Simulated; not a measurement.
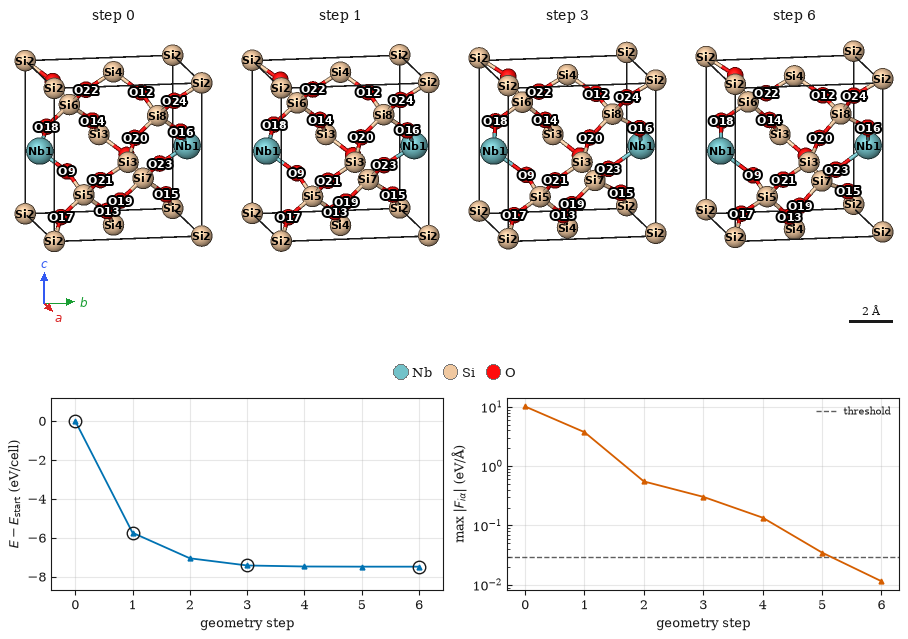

Frames of a relaxation of a defect cell of composition NbSi7O16, marked on the history of the run. A ball-and-stick model of the cell of the calculation, seen slightly off an axis.

Level of theory: DFT PBE, scalar-relativistic, plane waves, PAW. Set-up: plane-wave cutoff 420 eV; k-point mesh 2 × 2 × 2; occupations gaussian; smearing width 0.02 eV; mesh shifted by (0.5, 0.5, 0.5); collinear spin; atoms relaxed in a fixed cell; force threshold 0.03 eV/Å; at most 40 steps.

Q: Describe the path.

A: The largest moves, 0.44 Å, are those of O atoms. Largest moves by element: O 0.44 Å, Si 0.20 Å. Nb stays in place. The lattice vectors keep their values. Among the contacts that change: Nb–O 1.626 → 1.924 Å, O–Si 1.626 → 1.618 Å. Bond angles that change, for instance: Nb–O–Si 146.8° → 128.7°, Si–O–Si 146.8° → 155.1°, Si–O–Si 146.8° → 139.6°. After 6 geometry steps the energy has fallen by 7.479 eV per cell of the calculation. The largest force component goes from 10 to 0.011 eV/Å. The run took 12 s on 8 threads of Arm Neoverse V2 (shared host), peak memory 0.73 GiB. From step 0 to 1: O atoms move most (0.15 Å), energy −5.737 eV per cell of the calculation. From step 1 to 3: O atoms move most (0.31 Å), energy −1.680 eV per cell of the calculation. From step 3 to 6: O atoms move most (0.14 Å), energy −61.8 meV per cell of the calculation.

| step | E − E(0), meV/atom | largest force component, eV/Å |
| --- | --- | --- |
| 0 | 0.00 | 10.1394 |
| 1 | -239.03 | 3.7416 |
| 2 | -293.68 | 0.5530 |
| 3 | -309.04 | 0.3042 |
| 4 | -311.24 | 0.1356 |
| 5 | -311.60 | 0.0349 |
| 6 | -311.62 | 0.0115 |

Limits of the set-up: the periodic images lie only 7.1 Å apart, so the values are limited by the cell's size.
